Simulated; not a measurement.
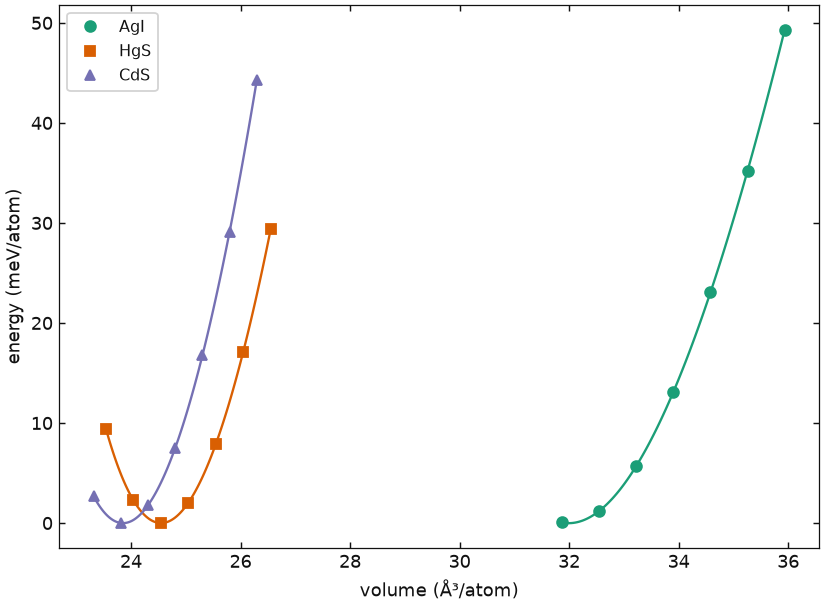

Plotted: energy against volume, with one curve for each compound, for AgI, CdS and HgS (all in space group F-43m (No. 216)).

Method: all-electron LAPW DFT, no spin polarisation; energies at scaled volumes of the given cell, shape and fractions fixed, counted from the fit's minimum, third-order Birch-Murnaghan fit. Level: LDA.

```tsv
setting	value
occupations	Fermi–Dirac
smearing width	0.05 eV
potentials	all electron LAPW, scalar relativistic
```

Settings that differ: AgI: k mesh 7×7×7; HgS: k mesh 8×8×8; CdS: k mesh 8×8×8.

Question: Order the curves by fitted equilibrium volume, smallest first.

Answer: CdS 23.854, HgS 24.549, AgI 31.990 Å³/atom.

Caveats: the fit and the printed pressures don't fully agree, or the minimum lies near the end of the range (AgI); spin-orbit coupling left out, heavy elements (HgS).

Cost: 3 timed runs behind this (LDA equation of state; inputs of 2 atoms) needed 79 s to 1.9 min of wall time each, on one thread of various Arm Neoverse and Intel Xeon processors. The hosts were shared with other jobs. The program was a development build.
